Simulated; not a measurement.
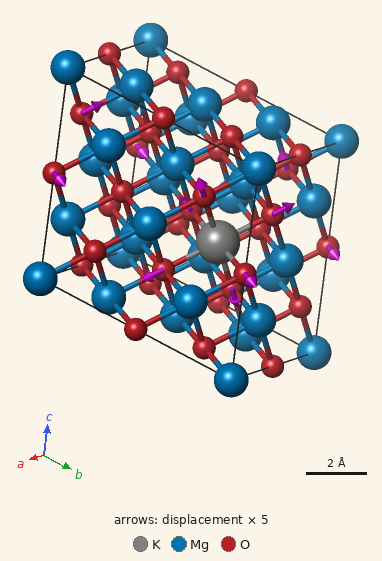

A relaxation of a defect cell of composition KMg$_{15}$O$_{16}$. The starting structure is drawn; purple arrows show the displacements, 5 times their true length.

The picture is a ball-and-stick view of the cell of the calculation (origin shifted), seen slightly off an axis.

Level of theory: DFT PBEsol, scalar-relativistic, plane waves, PAW. Set-up: plane-wave cutoff 420 eV; k-point mesh 2 × 2 × 2; occupations gaussian; smearing width 0.02 eV; mesh shifted by (0.5, 0.5, 0.5); collinear spin; atoms relaxed in a fixed cell; force threshold 0.03 eV/Å; at most 40 steps.

**Which element moves most?**

Oxygen: up to 0.17 Å, against 0.01 Å for magnesium.

**Describe the change and its energy.**

After 2 accepted moves (3 points after the start) the energy has fallen by 1.870 eV per cell of the calculation. The largest force component goes from 3.6 to 0.024 eV/Å. 1 step only repeated the SCF at the same geometry. The largest moves, 0.17 Å, are those of O atoms. By element the largest moves are O 0.17 Å, Mg 0.01 Å. K stays in place. The cell doesn't change. Near-neighbour distances that change, for instance: K–O 2.107 → 2.282 Å, Mg–O 2.107 → 1.932 Å, Mg–O 2.107 → 2.124 Å, K–Mg 2.980 → 2.995 Å. Among the angles between lasting bonds that change: O–Mg–O 90.0° → 98.9°, Mg–O–Mg 180.0° → 171.1°, O–Mg–O 90.0° → 85.3°.

Limits of the set-up: the k-point mesh may be coarse for a cell with partly filled bands; the periodic images lie only 7.3 Å apart, so the values are limited by the cell's size.

Time and hardware: the PBEsol relaxation behind this (32 atoms in its input) took 15 s of wall time on 8 threads of Arm Neoverse V1, with a peak memory of 1.1 GiB. Command: `dft run input.yaml --threads 8 --pin off --max-ram 16384MiB --backend cpu --events-out ev --progress --plain --runs-dir out`. The host was shared, so the time is rough. The program was a development build.
